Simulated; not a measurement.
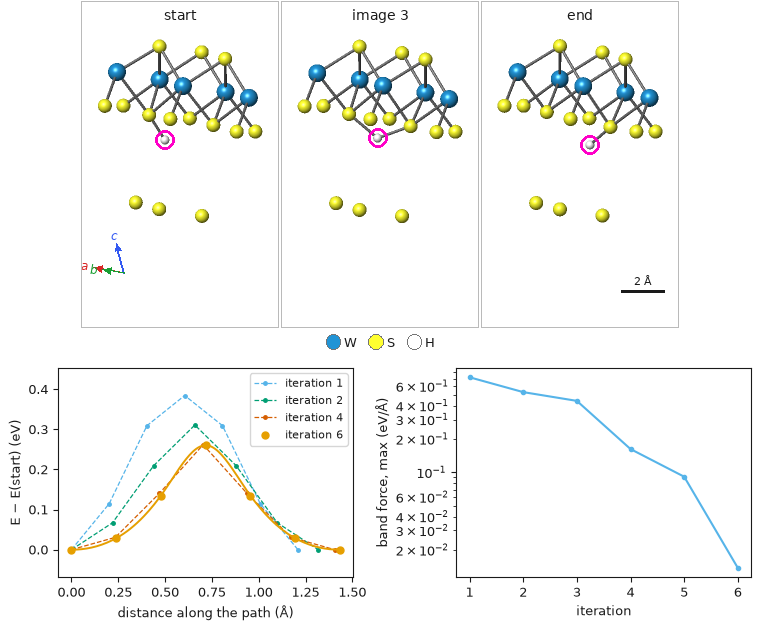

A search for the minimum-energy path of a defect cell of composition HW4S8 (13 atoms in the cell) by the nudged elastic band. Images are numbered from 0 (start) to 6 (end). The plot follows the band through its iterations. Style: ball-and-stick. Shown: the atoms within 4.8 Å of the middle of the path, from a free direction. The moving atom is ringed, with any periodic copies. Bonds to atoms that aren't drawn are left out.

Level of theory: DFT PBE, scalar-relativistic, plane waves, PAW. Settings: plane-wave cutoff 420 eV; k-point mesh 3 × 3 × 3; Gaussian smearing 0.02 eV; spin collinear; 5 movable images; climbing image.

**How did the profile develop, and is the result final?**

The run is converged, with reservations. The band converged in 6 iterations. The largest component of the band force went from 0.72 to 0.014 eV/Å. The climbing image converged on the top of the path. Its curvatures weren't checked. The first iteration put the highest image at 0.384 eV. The barrier is about 0.260 eV in both directions, with image 3 at the top; the ends have the same energy.

Limits of the set-up: the periodic images lie only 6.4 Å apart, so the values are limited by the cell's size.

Cost: 9.5 min on 4 threads of Intel(R) Xeon(R) 6975P-C (Granite Rapids) (shared host), peak memory 2.9 GiB.
